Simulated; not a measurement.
## Energy of WSe2 along a shift of atoms along one path

System: WSe2 (P3m1, 6 atoms in the cell).
Method: DFT PBE+D3(BJ), scalar-relativistic, plane waves, PAW, no spin polarisation.

The 5 runs differ only in the geometry, by a shift of atoms along one path in a fixed cell. The shift s is measured from run 3: W1 moves along the Cartesian direction (0.00, 1.00, 0.00). The structure derives from an entry of the Crystallography Open Database.

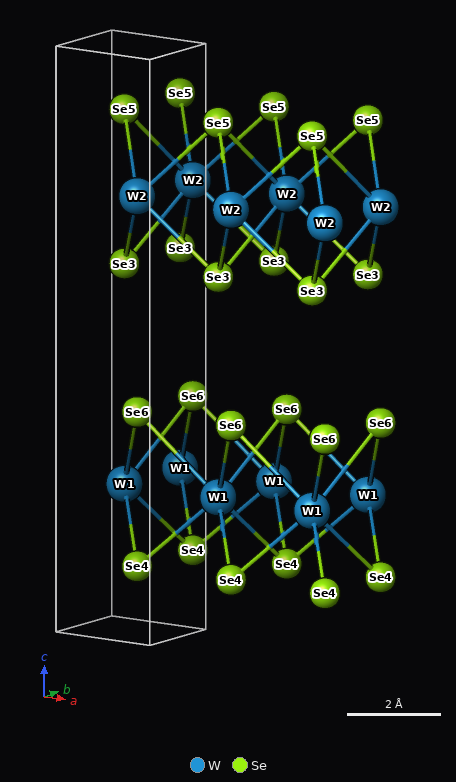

Figure 1. The structure of run 3 (ball-and-stick view of the cell of the calculation, repeated 3 × 2 × 1, seen slightly off an axis; atoms are numbered from 1 in the order of the input).

### Input of run 3
```yaml
crystal:
  lattice:
    - [3.2790275604, 0.0, 0.0]
    - [-1.6395137802, 2.839721167, 0.0]
    - [0.0, 0.0, 12.7886113462]
  atoms:
    - { symbol: W, position: [0.3333333333, 0.6666666667, 0.2421805427] }
    - { symbol: W, position: [0.6666666667, 0.3333333333, 0.75] }
    - { symbol: Se, position: [0.3333333333, 0.6666666667, 0.6182912225] }
    - { symbol: Se, position: [0.6666666667, 0.3333333333, 0.1182912225] }
    - { symbol: Se, position: [0.3333333333, 0.6666666667, 0.8817087775] }
    - { symbol: Se, position: [0.6666666667, 0.3333333333, 0.3817087775] }
basis:
  ecutwfc: 420
kpoints:
  mp_grid: { grid: [12, 12, 2] }
hamiltonian:
  xc: pbe
  dispersion: d3bj
scf:
  occupations: { method: gaussian, width: 0.05 }
output:
  forces: true
  stress: true
  eigenvalues: true
```

Command:
```bash
dft run input.yaml --threads 2 --pin off --max-ram 5120MiB --backend cpu --events-out ev --progress --plain --runs-dir out
```

Run 4 differs from it as follows:
```diff
-    - { symbol: W, position: [0.3333333333, 0.6666666667, 0.2421805427] }
+    - { symbol: W, position: [0.3509406958, 0.7018813917, 0.2421805427] }
```

### Results, with one run withheld

| run | shift s of W1 (Å) | free energy per atom, from the lowest run given (meV) | pressure (GPa) | gap on the mesh (eV) | force along the path (eV/Å) |
| --- | --- | --- | --- | --- | --- |
| 1 | −0.2000 | 59.28 | 1.41 | 0.72 | 3.421 |
| 2 | −0.1000 | 15.33 | 0.68 | 0.74 | 1.812 |
| 3 | 0.0000 | 0.00 | 0.42 | 0.76 | 0.000 |
| 4 | 0.1000 | ? | ? | ? | ? |
| 5 | 0.2000 | 64.95 | 1.64 | 0.74 | −3.939 |

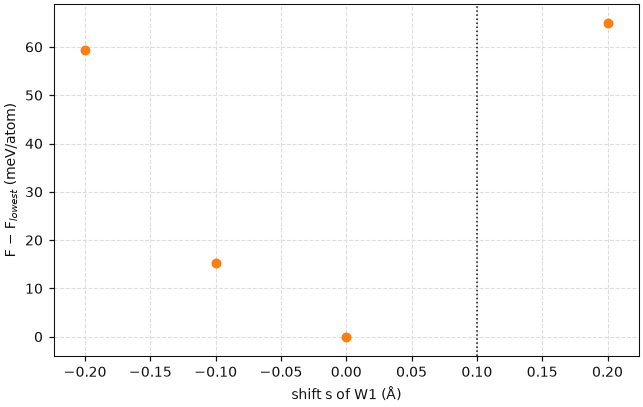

Figure 2. Free energy per atom of the runs given; the dotted line marks run 4.

Fit the runs given and predict run 4.

A quadratic polynomial in the coordinate, fitted to the 4 runs given, misses them by at most 0.71 meV per atom. With x = s + 0.0250, it reads F = 1.1632 − 63.801 x + 1541.8 x² (meV per atom). At run 4 it gives 17.28 meV per atom, and the run itself gives 16.03. The slope of the fit gives a force −dF/ds of −1.930 eV/Å along the path (summed over the atoms that move), and the printed forces give −1.938 eV/Å. The fit has its minimum at s = −0.0043 Å. The gap on the mesh lies between 0.72 eV (run 1) and 0.76 eV (run 3); run 4 has 0.73 eV. These are gaps of this functional on this mesh, which can miss the band edges; they aren't the measured gap.

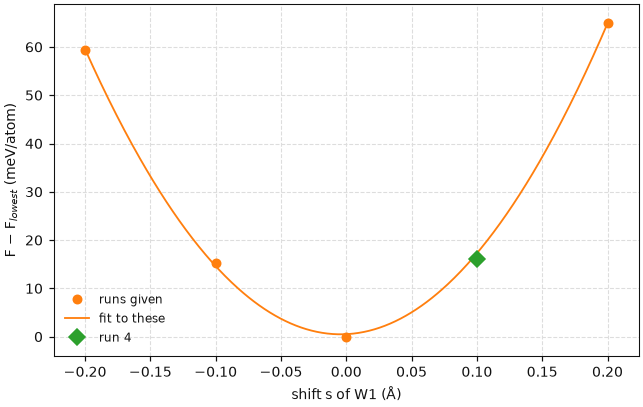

Figure 3. The fit and the withheld run.

### Output, shortened to warnings, some set-up lines, iterations and results (run 4)
```
Basis set: ecut = 420 eV, 2347 PW (Γ), exchange–correlation on 48×48×180 points (8 copies of the dense FFT grid, shifted against one another)
Symmetry: 2 space group operations
k-points: 86 of 288 (time reversal used)
Initial density: superposition of atomic densities (neutral atoms: chi_scale 0, normalization atom), corrected by the library's trained network
[...]
SCF iter   1: F=—  HF=-42651.759467 eV  |F-HF|=—  |Δ(HF+E_count)|=         —  Δρ=4.50e-3  dr2=1.01e-2  ethr=1.77e-3  ⟨swp⟩=6.2  Hψ=17015  notcnv=0  defer=4
SCF iter   2: F=—  HF=-42651.767537 eV  |F-HF|=—  |Δ(HF+E_count)|=   8.07e-3  Δρ=2.60e-3  dr2=2.35e-3  ethr=1.10e-5  ⟨swp⟩=2.0  Hψ=7112  notcnv=0  defer=40
SCF iter   3: F=—  HF=-42651.771198 eV  |F-HF|=—  |Δ(HF+E_count)|=   3.66e-3  Δρ=8.85e-4  dr2=7.90e-4  ethr=2.56e-6  ⟨swp⟩=2.0  Hψ=6129  notcnv=0  defer=12
SCF iter   4: F=—  HF=-42651.771525 eV  |F-HF|=—  |Δ(HF+E_count)|=   3.27e-4  Δρ=1.01e-4  dr2=2.29e-5  ethr=8.59e-7  ⟨swp⟩=2.6  Hψ=7858  notcnv=0  defer=12
SCF iter   5: F=—  HF=-42651.771547 eV  |F-HF|=—  |Δ(HF+E_count)|=   2.17e-5  Δρ=5.26e-5  dr2=5.88e-6  ethr=2.49e-8  ⟨swp⟩=2.2  Hψ=7146  notcnv=0  defer=12
SCF iter   6: F=—  HF=-42651.771548 eV  |F-HF|=—  |Δ(HF+E_count)|=   1.66e-6  Δρ=2.13e-5  dr2=1.35e-6  ethr=6.39e-9  ⟨swp⟩=2.0  Hψ=5806  notcnv=0  defer=12
SCF iter   7: F=—  HF=-42651.771548 eV  |F-HF|=—  |Δ(HF+E_count)|=   5.86e-8  Δρ=8.29e-6  dr2=1.48e-7  ethr=1.47e-9  ⟨swp⟩=2.0  Hψ=8098  notcnv=0  defer=12
SCF iter   8: F=-42651.771548 eV  HF=-42651.771548 eV  |F-HF|=1.04e-8  |Δ(HF+E_count)|=   1.91e-8  Δρ=3.68e-6  dr2=3.17e-8  ethr=1.09e-10  ⟨swp⟩=8.0  Hψ=18085  notcnv=0
SCF 1 converged in 8 iterations: F = -42651.771548 eV  dr2 = 3.17e-8
SCF converged after 8 iterations
Free energy (F): -42651.771548 eV
Harris-Foulkes:  -42651.771548 eV  (|F-HF|=1.04e-8)
Internal energy: -42651.771548 eV  (E = F + TS)
E sigma→0 (E₀):  -42651.771548 eV
Fermi energy:    13.790950 eV
--- Per-component energies (eV) ---
  E_band       = -1649.420832
  E_kinetic    = 1380.467610
  E_local      = -11091.717778  (includes V_loc(G=0)·N_el)
  E_nonlocal   = -2379.566838
  E_hartree    = 5345.833830
  E_xc         = -953.627765
  E_vxc        = -874.355910  (∫ρ·V_xc dr)
  E_paw        = -24771.150940  (= ΣΔE_a)
  E_vpaw       = 624.086537  (= ΣTr[D̂ρ^β])
  E_aug_tail   = -0.002499  (compensation charges beyond the density's cutoff)
  E_ewald      = -10179.153248
  E_disp       = -2.853920  (pairwise vdW)
  E_smearing   = -0.000000  (= −TS)
  E_closure    = 0.000000  (closes the sum)
  Σ components = -42651.771548   (vs F -42651.771548, Δ=0.00e0)
--- Forces (eV/Å), atoms counted from 1 ---
  atom   1  W      0.00000000    -1.93839327     2.91422719
  atom   2  W     -0.00000000     0.00617289    -0.02274698
  atom   3  Se     0.00000000     0.00662512    -0.00166236
  atom   4  Se    -0.00000000     1.18854971    -1.73183685
  atom   5  Se     0.00000000     0.00610110    -0.00104071
  atom   6  Se    -0.00000000     0.73094381    -1.15694524
  max |Σ_I F_I| component: 4.95e-6 eV/Å
--- Stress (GPa, compression-positive) ---
       -0.429474       0.000000       0.000000
        0.000000       1.678934      -0.774902
        0.000000      -0.774902       0.889637
  P = ⅓ Tr σ = 0.7130 GPa (7.130 kbar)
```

Notes: Spin–orbit coupling is left out, which matters for W.

Run times: 5 timed runs behind this (PBE+D3(BJ) single point; inputs of 6 atoms) needed 14 to 26 s of wall time each (median 24 s), on 2 threads of Intel Xeon at 2.7 GHz. The hosts were shared with other jobs. The program was a development build.
